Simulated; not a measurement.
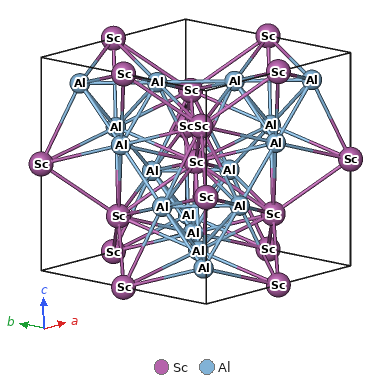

The crystal in a ball-and-stick representation, seen from a general direction. The frame is the drawn cell (a repeat of the simulation cell); atoms at its boundary are shown with their periodic copies. Cell: a = 7.556 Å, b = 7.556 Å, c = 7.557 Å, α = 90.00°, β = 90.00°, γ = 90.03°.

What can be read from this drawing?

- The stoichiometry is ScAl₂.
- Within 0.01 Å the space group is Fd-3m (No. 227), face-centred cubic: cubic Laves phase (C15, MgCu₂ type).
- The cell comprises 8 formula units: 8 Sc, 16 Al.
- The neighbours of Sc are twelve Al and four Sc (about 3.1 Å to Al, 3.3 Å to Sc). The neighbours of Al are six Sc and six Al (about 3.1 Å to Sc, 2.7 Å to Al).
- The bonds build a three-dimensional framework.

Origin of the cell: a structure listed in the Materials Project. The final geometry of a relaxation with the program, DFT r2SCAN, scalar-relativistic, plane waves, PAW is shown.

Time and hardware: the r2SCAN cell relaxation behind this (6 atoms in its input) took 4.3 min (wall time) on 2 threads of virtual AMD Turin (Zen 5), with a peak memory of 1.2 GiB. The host was shared, so the time is rough. The program was a development build.
